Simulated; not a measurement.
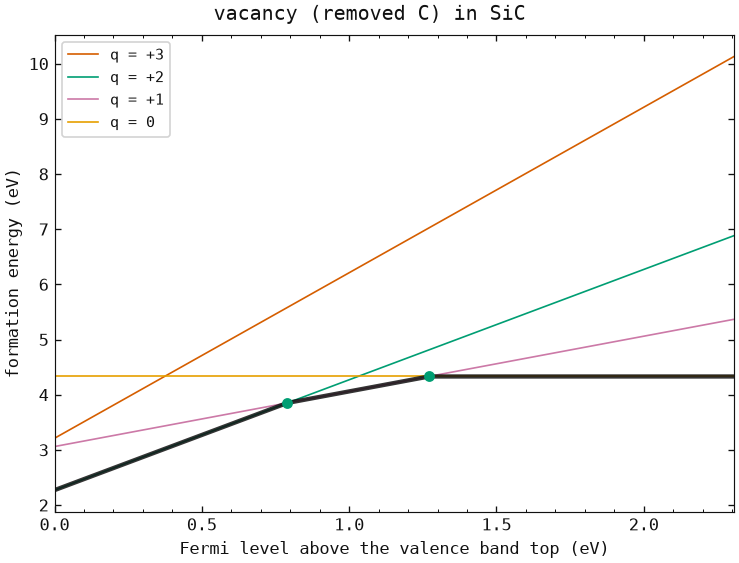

Formation energy of each charge state against the Fermi level for vacancy (removed C) in SiC. The thick line follows the lowest charge state; the axis spans the host's computed gap.

The stable charge changes at 0.79 eV (+2/+1) and 1.27 eV (+1/0) above the valence band top. Of the charges run, the lowest is +2 at the valence band top, +1 at mid-gap and 0 at the conduction band bottom, 2.31 eV higher. With the Fermi level at mid-gap the formation energy is 4.2 eV against the elements' standard states.

Computed with an electronic-structure code: charge states of a point defect in a periodic supercell, each relaxed, energies over the elements' standard states with the Fermi level at the host's valence band top, point-charge and potential alignment terms added, no band filling term, levels over that top; plane waves with PAW datasets; energies extrapolated to zero smearing. Level: PBE, allowed.

- host atoms in supercell: 36
- wave cutoff: 420 eV
- k mesh: 2×2×2
- occupations: Gaussian
- smearing width: 0.01 eV
- k shift: (0.5, 0.5, 0.5) (mesh steps)
- start displacement: 0.05 Å
- defect kind: vacancy
- removed element: C
- added element: none
- defect place: (0.3333, 0.6667, 0.8754) (fraction of the host cell vector)
- host gap: 2.307 eV
- static dielectric xx yy zz: (10.21, 10.21, 11.38)

Cell as given: a = 3.092 Å, b = 3.092 Å, c = 5.074 Å, α = 90.00°, β = 90.00°, γ = 120.00°; 4 atoms.

Note: a crossing between the sampled k points may be missed; bands overlap; charged cell in a neutralising background; coarse k mesh; potential alignment in doubt; random start near the defect, other minima possible; small supercell; starting moments lost.

Wall time of the runs: PBE single point (36 atoms), 4.4 s; PBE relaxation (4 runs, 35 atoms), 36 to 96 s each. They ran on 4 threads of Arm Neoverse V1. Launch command: `dft run input.yaml --threads 4 --pin off --max-ram 10240MiB --backend cpu --events-out ev --progress --plain --runs-dir out`. The times give a sense of scale, and aren't a controlled comparison. The machines were shared, so the times are rough. The program was a development build.
